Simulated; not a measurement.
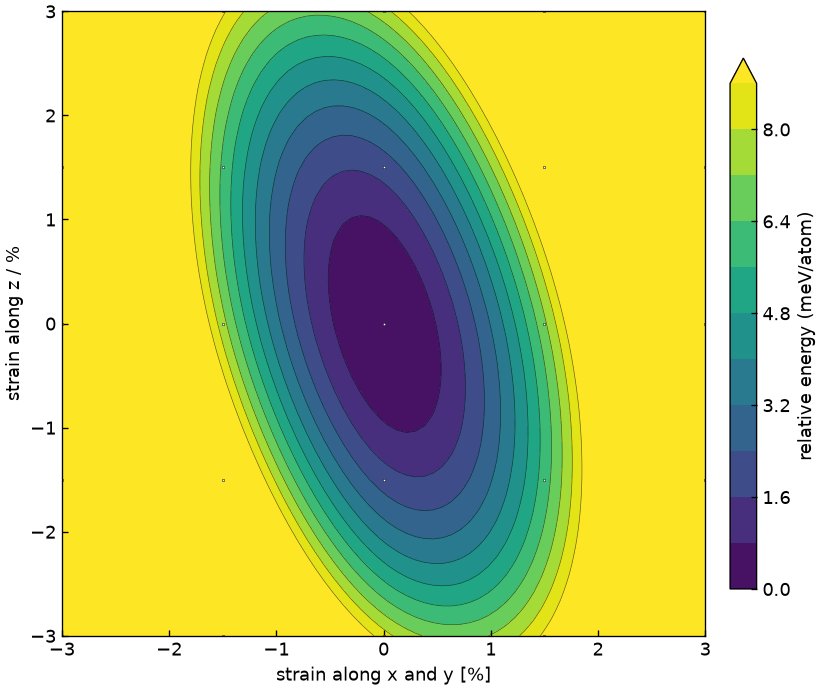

ZnSnO3 (R-3, No. 148; 10 atoms in the cell). The cell is strained homogeneously, by one strain along x and y and another along z, with fractional coordinates fixed (x along [0 1 0], z along [0 0 −1] of the conventional cell). The first coordinate is: strain along x and y; the second: strain along z. Grid: 5 × 5 points. All energies are given in meV/atom relative to the lowest grid point. Method: DFT PBE, scalar-relativistic, plane waves, PAW. Settings: cutoff 420 eV, k-mesh 6×6×6, gaussian smearing 0.05 eV, no spin polarisation.

In the figure: filled contours, dots at the grid points, one colour for all values above the top of the scale. Between grid points the surface is interpolated.

Estimate the clamped-ion elastic constants that this map fixes.

With the cell volume of 118.9 Å³, the curvatures of the interpolated surface at its minimum give C₁₁ + C₂₂ + 2C₁₂ ≈ 870 GPa, C₃₃ ≈ 240 GPa and C₁₃ + C₂₃ ≈ 190 GPa (clamped ions, Cartesian axes of the cell). A stretch of 1 % along z with free sides (kept equal in x and y) would change the in-plane lengths by about −0.22 %.
